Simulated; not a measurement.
System: TiO2, space group I4_1/amd (No. 141), 6 atoms in the cell.

Space group I4_1/amd:1 (No. 141). a = 3.785 Å, b = 3.785 Å, c = 9.514 Å, α = 90.00°, β = 90.00°, γ = 90.00°
```tsv
atom	site	symmetry	x	y	z
Ti	4a	-4m2	0.0000	0.0000	0.0000
O	8e	2mm.	0.0000	0.0000	0.2066
```

Computed with an electronic-structure code: DFT, PBE, PAW with the program's default frozen-core files, scalar-relativistic, no spin polarisation, 13×13×13 k mesh, Fermi-Dirac smearing of 0.08 eV.

Predict the main features of the band structure. The path is Γ–X–P–N–Γ–M–S–S0–Γ.

The material is gapped. The gap along this path is 2.17 eV and indirect, from the valence-band top between Γ and X to the conduction-band bottom at Γ; the smallest direct gap is 2.47 eV, between Γ and M. The top valence band spans 0.8 eV and the lowest conduction band 1.4 eV. The direct gaps are 3.44 eV at X, 2.61 eV at M and 4.02 eV at S0.

The atoms aren't at rest in this cell (largest force 0.3 eV/Å), so the relaxed material can differ. The cell is at 6 GPa in this functional.

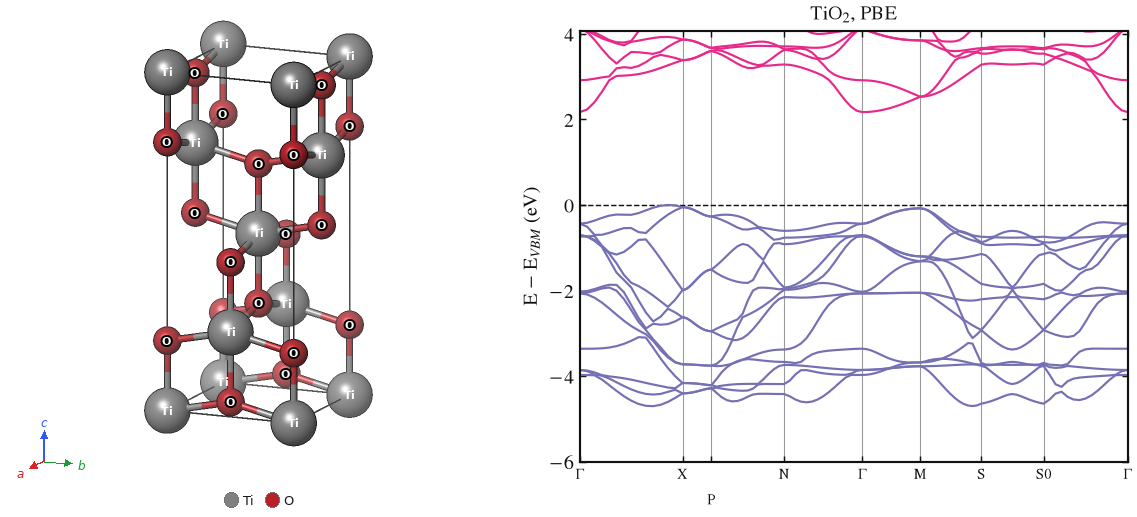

Band structure, beside the structure. Energies are counted from the top of the valence band. The path runs straight from each named point to the next.

Time and hardware: the run behind this (6 atoms in its input) took 39 s (wall time) on 2 threads of Arm Neoverse V2, with a peak memory of 0.61 GiB. Command: `dft run input.yaml --threads 2 --pin off --max-ram 6144MiB --backend cpu --events-out ev --progress --plain --runs-dir out`. The host was shared, and the program was a development build.
